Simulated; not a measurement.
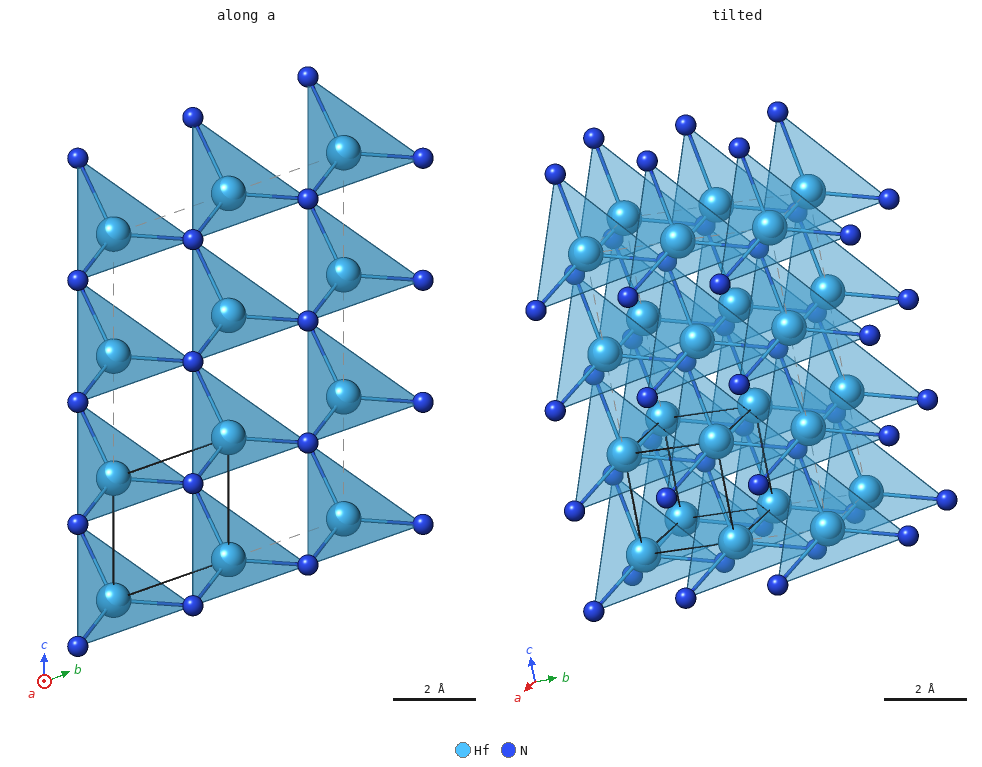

Structure drawing (polyhedral), viewed along the a axis and slightly off an axis. The simulation cell (solid box) is repeated to 1×2×3 cells. A few atoms beyond the faces are included.

This input was run:
```yaml
crystal:
  lattice:
    - [0.0, 2.454822, 2.454822]
    - [2.454822, 0.0, 2.454822]
    - [2.454822, 2.454822, 0.0]
  atoms:
    - { symbol: Hf, position: [0.0, 0.0, 0.0] }
    - { symbol: "N", position: [0.6888957733, 0.6888957733, 0.7246898006] }
basis:
  ecutwfc: 420
kpoints:
  mp_grid: { grid: [16, 16, 16] }
hamiltonian:
  xc: pbesol
scf:
  occupations: { method: gaussian, width: 0.15 }
output:
  forces: true
  stress: true
  eigenvalues: true
```
Run as:
```sh
dft run input.yaml --threads 1 --pin off --max-ram 2560MiB --backend cpu --events-out ev --progress --plain --runs-dir out
```

Setup: DFT PBEsol, scalar-relativistic, plane waves, PAW; plane waves up to 420 eV, a 16×16×16 grid in reciprocal space, Gaussian smearing of 0.15 eV, no spin polarisation.

> Metal or not?

A metal: bands cross the Fermi level.

> How far is the cell from zero pressure?

The computed pressure is 5.9 GPa (compressed: it would expand). The stress isn't hydrostatic: its largest component is 12.1 GPa in size.

Source of the structure: a structure listed in the Materials Project. The cell was then strained or its atoms displaced on purpose. The program was used for an electronic-structure calculation on it.

At this level of theory the run's own cell isn't at rest (compressed, at 6 GPa and force components up to 2.2 eV/Å), so its distances can differ from those at equilibrium, the more so the softer the solid.

The PBEsol single point behind this (2 atoms in its input) took 54 s (wall time) on one thread of Intel Xeon at 2.7 GHz, with a peak memory of 0.92 GiB. The host was shared, so the time is rough. The program was a development build.
